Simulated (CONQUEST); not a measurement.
CdO: geometry relaxation (part 1 of 2)

CdO (4 atoms in the cell), computed with Kohn-Sham DFT of a periodic cell, PBEsol, PseudoDojo NC LDA, no spin polarisation (CONQUEST 1.3).

The structure derives from an entry of the Crystallography Open Database.

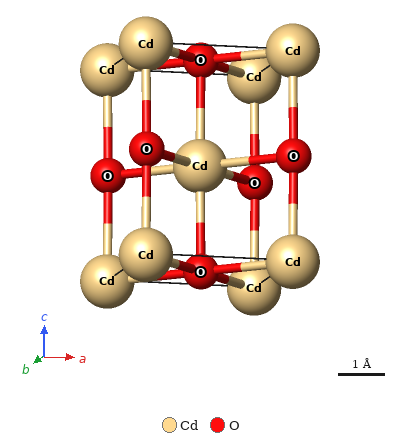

Figure 1. The input geometry (ball-and-stick view of the cell of the calculation, seen at an oblique angle). Near neighbours in the crystal (not all of them lie inside the picture): Cd has 6 O at 2.31 to 2.38 Å; O has 6 Cd at 2.31 to 2.38 Å.

### The input
```
IO.Title CdO
IO.Coordinates coords.dat
IO.FractionalAtomicCoords F
IO.Iprint 2
IO.Iprint_init 1
General.NumberOfSpecies 2
General.PseudopotentialType hamann
General.FunctionalType -116133
General.DifferentFunctional T
AtomMove.TypeOfRun cg
AtomMove.FullStress T
Grid.GridCutoff 150
DM.SolutionMethod diagon
Diag.MPMesh T
Diag.GammaCentred T
Diag.MPMeshX 4
Diag.MPMeshY 4
Diag.MPMeshZ 3
Diag.kT 0.01469973
minE.SCTolerance 1e-6
Basis.MultisiteSF T
Multisite.LFD T
Multisite.Smear T
SC.MaxIters 100
IO.AtomChargeOutput T
SC.MaxPulay 3
SC.KerkerPreCondition T
AtomMove.NumSteps 30
AtomMove.WriteExtXYZ T
AtomMove.OutputFreq 1
AtomMove.WriteXSF F
AtomMove.MaxForceTol 5e-4
AtomMove.CGLineMin safe
%block ChemicalSpeciesLabel
1 112.410 Cd
2 16.000 O
%endblock
%block Cd
Atom.NumberOfSupports 10
Atom.MultisiteRange 8
Atom.LFDRange 8
%endblock
%block O
Atom.NumberOfSupports 4
Atom.MultisiteRange 8
Atom.LFDRange 8
%endblock
```

Command:
```bash
Conquest
```

### The program's output
```
Simulation cell dimensions:     6.2790 a0 x     6.2790 a0 x     8.8798 a0

      Atomic coordinates (a0)
         Atom         X         Y         Z  Species
            1    3.1081    3.1340    4.3776        1
            2    6.2476    6.2735    8.8175        1
            3    3.1302    3.0624    8.8085        2
            4    6.2697    6.2019    4.3686        2

         Monkhorst-Pack mesh:   4 x   4 x   3 gamma-centred
        This calculation includes non-local pseudopotentials,
         with a maximum core radius of      6.76493762

    Job title: CdO
    Job to be run: CG atomic relaxation

    Ground state search:
      Support functions represented with PAO basis
      Multi-site SFs used with local filter diagonalisation
      Non-spin-polarised electrons
      Solving for the K matrix using diagonalisation
      Using Fermi-Dirac smearing

    Integration grid size:     36 x   36 x   60

    Integration grid spacing:  0.174 a0 x 0.174 a0 x 0.148 a0

    Number of species:  2
    --------------------------------------------------------
    |   #  mass (au)  Charge (e)  SF Rad (a0)  NSF  Label  |
    --------------------------------------------------------
    |   1    112.410      20.000       14.765   10  Cd     |
    |   2     16.000       6.000       12.856    4  O      |
    --------------------------------------------------------

          PAOs are contracted to multi-site support functions
          SCF tolerance:                 0.00000100
          SCF iterations:               100

    LibXC version:  6. 2. 2
    Using the GGA functional Perdew, Burke & Ernzerhof SOL
    Using the GGA functional Perdew, Burke & Ernzerhof SOL

           radial cut-off to be used is taken to be max PAO cut-off radius for this species:    6.764938

           greatest ang. mom. for making density from PAOs:  2

           radial cut-off to be used is taken to be max PAO cut-off radius for this species:    4.856058

           greatest ang. mom. for making density from PAOs:  2
    Minimum blocs/proc is     1215. Maximum blocs/proc is     1215
    set_atom_dens: In set_atomic_density, electrons :      52.000000000000
 matrix_size & matrix_size_padH =           28          28

    Screened ion int: energy:    -317.266414355016 Ha

    cg_run: starting relaxation with safemin line minimisation
    cg_run: Tolerance:   0.0005 Ha/a0 Maximum steps:   30
      PulayMixSC: Starting Pulay mixing, A_up =  0.500 A_dn =  0.500
      PulayMixSC: Spin non-polarised calculation.
      PulayMixSC: with Kerker preconditioning, q0 =  0.100
          Harris-Foulkes Energy            :      -383.771043978407079 Ha
          Free Energy (E-TS)               :      -383.774901020933839 Ha
      PulayMixSC: Pulay iteration     1 residual:              0.49108E-02
          Harris-Foulkes Energy            :      -383.674223052824686 Ha
          Free Energy (E-TS)               :      -383.680263177767756 Ha
      PulayMixSC: Pulay iteration     2 residual:              0.30040E-02
          Harris-Foulkes Energy            :      -383.661674545227243 Ha
          Free Energy (E-TS)               :      -383.667079542237900 Ha
      PulayMixSC: Pulay iteration     3 residual:              0.91671E-03
          Harris-Foulkes Energy            :      -383.660410737386485 Ha
          Free Energy (E-TS)               :      -383.665876646064760 Ha
      PulayMixSC: Pulay iteration     4 residual:              0.61863E-04
          Harris-Foulkes Energy            :      -383.660480710851743 Ha
          Free Energy (E-TS)               :      -383.665923322023559 Ha
      PulayMixSC: Pulay iteration     5 residual:              0.91871E-05
          Harris-Foulkes Energy            :      -383.660476865274347 Ha
          Free Energy (E-TS)               :      -383.665920109718854 Ha
      PulayMixSC: Pulay iteration     6 residual:              0.43906E-05
          Harris-Foulkes Energy            :      -383.660478150945949 Ha
          Free Energy (E-TS)               :      -383.665920882622345 Ha
      PulayMixSC: Pulay iteration     7 residual:              0.15998E-05
          Harris-Foulkes Energy            :      -383.660477534639767 Ha
          Free Energy (E-TS)               :      -383.665920309516764 Ha
      PulayMixSC: Pulay iteration     8 residual:              0.89203E-06
      PulayMixSC: Reached SCF tolerance of  0.89203E-06 after      8 iterations
      | Number of electrons      =        52.000019
      | GS Energy as E-(1/2)TS   =      -383.663198922078266 Ha
      | Free Energy as E-TS      =      -383.665920309516764 Ha
      |* Harris-Foulkes energy   =      -383.660477534639767 Ha
      |* DFT total energy        =      -383.660477533060771 Ha

      force: Forces on atoms (Ha/a0)
      force:  Atom   X              Y              Z
      force:     1   0.0008974520  -0.0028505610  -0.0003911213
      force:     2   0.0008974520  -0.0028505610  -0.0003911213
      force:     3  -0.0009141122   0.0028088459   0.0003816519
      force:     4  -0.0009141122   0.0028088459   0.0003816519

      force: Maximum force :        0.00285056(Ha/a0) on atom         2 in y direction
      force: Force Residual:        0.00299625 Ha/a0
      force: Total stress:         -0.59849749     0.13454596     0.00526643 GPa
                             0.13450828    -0.64414588     0.00853620
                             0.00530216     0.00849682    -0.99420457
      force: Average pressure:      0.74561598 GPa

      get_E_and_F: Change in energy during last step of electronic optimisation:  0.61631E-06

    GeomOpt - Iter:    0 MaxF:   0.00285056 Ha/a0 E:    -383.66047753 Ha dE:     0.00000000 Ha

    cg_run: gamma =   0.00000000

      safemin: seeking bracketing triplet of points

      PulayMixSC: Starting Pulay mixing, A_up =  0.500 A_dn =  0.500
      PulayMixSC: Spin non-polarised calculation.
      PulayMixSC: with Kerker preconditioning, q0 =  0.100
          Harris-Foulkes Energy            :      -383.660501320744629 Ha
          Free Energy (E-TS)               :      -383.665943667544866 Ha
      PulayMixSC: Pulay iteration     1 residual:              0.52016E-05
          Harris-Foulkes Energy            :      -383.660500697252473 Ha
          Free Energy (E-TS)               :      -383.665943200455445 Ha
      PulayMixSC: Pulay iteration     2 residual:              0.19607E-05
          Harris-Foulkes Energy            :      -383.660500929153386 Ha
          Free Energy (E-TS)               :      -383.665943386810397 Ha
      PulayMixSC: Pulay iteration     3 residual:              0.42864E-06
      PulayMixSC: Reached SCF tolerance of  0.42864E-06 after      3 iterations
      | Number of electrons      =        52.000018
      | GS Energy as E-(1/2)TS   =      -383.663222157981863 Ha
      | Free Energy as E-TS      =      -383.665943386810397 Ha
      |* Harris-Foulkes energy   =      -383.660500929153386 Ha
      |* DFT total energy        =      -383.660500928740589 Ha
      get_E_and_F: Change in energy during last step of electronic optimisation: -0.23190E-06
      PulayMixSC: Starting Pulay mixing, A_up =  0.500 A_dn =  0.500
      PulayMixSC: Spin non-polarised calculation.
      PulayMixSC: with Kerker preconditioning, q0 =  0.100
          Harris-Foulkes Energy            :      -383.660520941242510 Ha
          Free Energy (E-TS)               :      -383.665963518431170 Ha
      PulayMixSC: Pulay iteration     1 residual:              0.52639E-05
          Harris-Foulkes Energy            :      -383.660523340304678 Ha
          Free Energy (E-TS)               :      -383.665965432940936 Ha
      PulayMixSC: Pulay iteration     2 residual:              0.20050E-05
          Harris-Foulkes Energy            :      -383.660521793102021 Ha
          Free Energy (E-TS)               :      -383.665964212390577 Ha
      PulayMixSC: Pulay iteration     3 residual:              0.63056E-06
      PulayMixSC: Reached SCF tolerance of  0.63056E-06 after      3 iterations
      | Number of electrons      =        52.000018
      | GS Energy as E-(1/2)TS   =      -383.663243002746299 Ha
      | Free Energy as E-TS      =      -383.665964212390577 Ha
      |* Harris-Foulkes energy   =      -383.660521793102021 Ha
      |* DFT total energy        =      -383.660521790925827 Ha
      get_E_and_F: Change in energy during last step of electronic optimisation:  0.15472E-05
      PulayMixSC: Starting Pulay mixing, A_up =  0.500 A_dn =  0.500
      PulayMixSC: Spin non-polarised calculation.
      PulayMixSC: with Kerker preconditioning, q0 =  0.100
          Harris-Foulkes Energy            :      -383.660562210455623 Ha
          Free Energy (E-TS)               :      -383.666004014880798 Ha
      PulayMixSC: Pulay iteration     1 residual:              0.10333E-04
          Harris-Foulkes Energy            :      -383.660561840167702 Ha
          Free Energy (E-TS)               :      -383.666003698910686 Ha
      PulayMixSC: Pulay iteration     2 residual:              0.39041E-05
          Harris-Foulkes Energy            :      -383.660561688975122 Ha
          Free Energy (E-TS)               :      -383.666003580299162 Ha
      PulayMixSC: Pulay iteration     3 residual:              0.79748E-06
      PulayMixSC: Reached SCF tolerance of  0.79748E-06 after      3 iterations
      | Number of electrons      =        52.000018
      | GS Energy as E-(1/2)TS   =      -383.663282634637142 Ha
      | Free Energy as E-TS      =      -383.666003580299162 Ha
      |* Harris-Foulkes energy   =      -383.660561688975122 Ha
      |* DFT total energy        =      -383.660561688051075 Ha
      get_E_and_F: Change in energy during last step of electronic optimisation:  0.15119E-06
      PulayMixSC: Starting Pulay mixing, A_up =  0.500 A_dn =  0.500
      PulayMixSC: Spin non-polarised calculation.
      PulayMixSC: with Kerker preconditioning, q0 =  0.100
          Harris-Foulkes Energy            :      -383.660621218886376 Ha
          Free Energy (E-TS)               :      -383.666063119407397 Ha
      PulayMixSC: Pulay iteration     1 residual:              0.20828E-04
          Harris-Foulkes Energy            :      -383.660623851443347 Ha
          Free Energy (E-TS)               :      -383.666065025710509 Ha
      PulayMixSC: Pulay iteration     2 residual:              0.78809E-05
          Harris-Foulkes Energy            :      -383.660621239779061 Ha
          Free Energy (E-TS)               :      -383.666062956288840 Ha
      PulayMixSC: Pulay iteration     3 residual:              0.18565E-05
          Harris-Foulkes Energy            :      -383.660623278251762 Ha
          Free Energy (E-TS)               :      -383.666064555366518 Ha
      PulayMixSC: Pulay iteration     4 residual:              0.79705E-06
      PulayMixSC: Reached SCF tolerance of  0.79705E-06 after      4 iterations
      | Number of electrons      =        52.000018
      | GS Energy as E-(1/2)TS   =      -383.663343916809140 Ha
      | Free Energy as E-TS      =      -383.666064555366518 Ha
      |* Harris-Foulkes energy   =      -383.660623278251762 Ha
      |* DFT total energy        =      -383.660623275738089 Ha
      get_E_and_F: Change in energy during last step of electronic optimisation: -0.20385E-05
      PulayMixSC: Starting Pulay mixing, A_up =  0.500 A_dn =  0.500
      PulayMixSC: Spin non-polarised calculation.
      PulayMixSC: with Kerker preconditioning, q0 =  0.100
          Harris-Foulkes Energy            :      -383.660683080418153 Ha
          Free Energy (E-TS)               :      -383.666125141583905 Ha
      PulayMixSC: Pulay iteration     1 residual:              0.41624E-04
```
